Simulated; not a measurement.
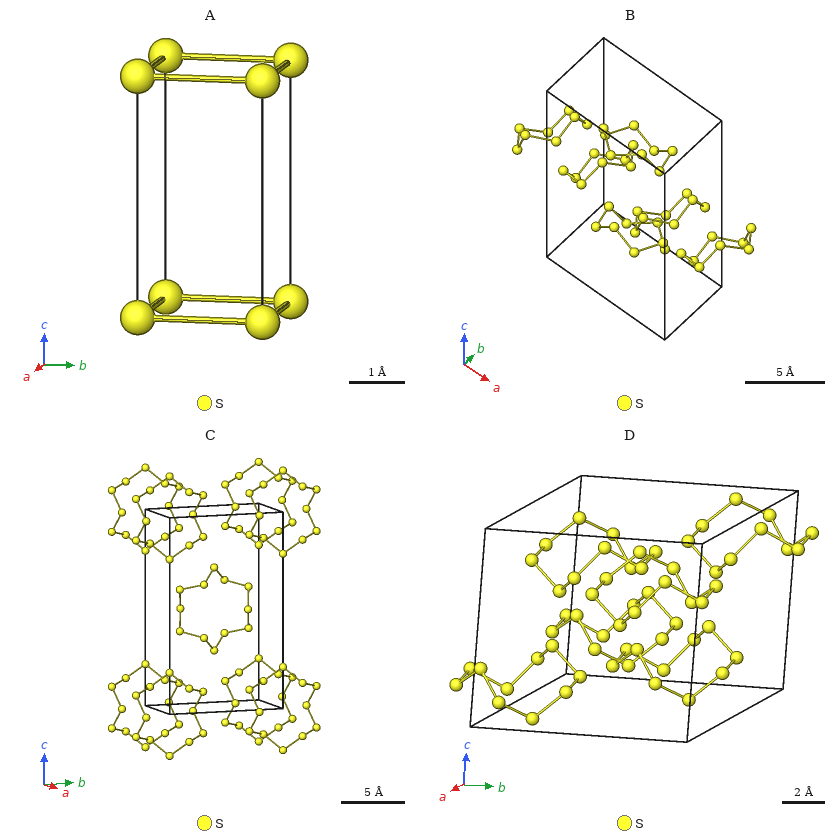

Four structures of S, each relaxed to rest (conventional cells in solid outline, small ones repeated, each panel with its own scale). Method: DFT PBE, scalar-relativistic, plane waves, PAW, without spin polarisation.

### What are the structures shown?

A: 1 atom a cell on a primitive tetragonal lattice, P4/mmm; B: 32 atoms a cell on a primitive monoclinic lattice, P2/c; C: 24 atoms a cell on a primitive orthorhombic lattice, Pnnm; D: 40 atoms a cell on a base-centred monoclinic lattice, C2/c.

### Rank them by energy, lowest first.

B, then C (+14 meV/atom), D (+31 meV/atom) and A (+472 meV/atom), energies at zero smearing.

### Collect the results in a table.

| panel | structure | E − E(lowest) (meV/atom) | volume (Å³/atom) | gap (eV) |
| --- | --- | --- | --- | --- |
| B | P2/c | 0 | 37.6 | 2.69 |
| C | Pnnm | 14 | 36.2 | 2.45 |
| D | C2/c | 31 | 35.1 | 2.19 |
| A | P4/mmm | 472 | 25.3 | metal |

Some of these may be structure types tried for this composition rather than known phases, and the most stable form need not be among them. Gaps are taken on the k-mesh, the band path or extra points of each run.

Timing: 4 timed runs behind this (PBE cell relaxation) took 45 s to 19 min of wall time each, on 1 to 2 threads (processor not recorded). The program was a development build.
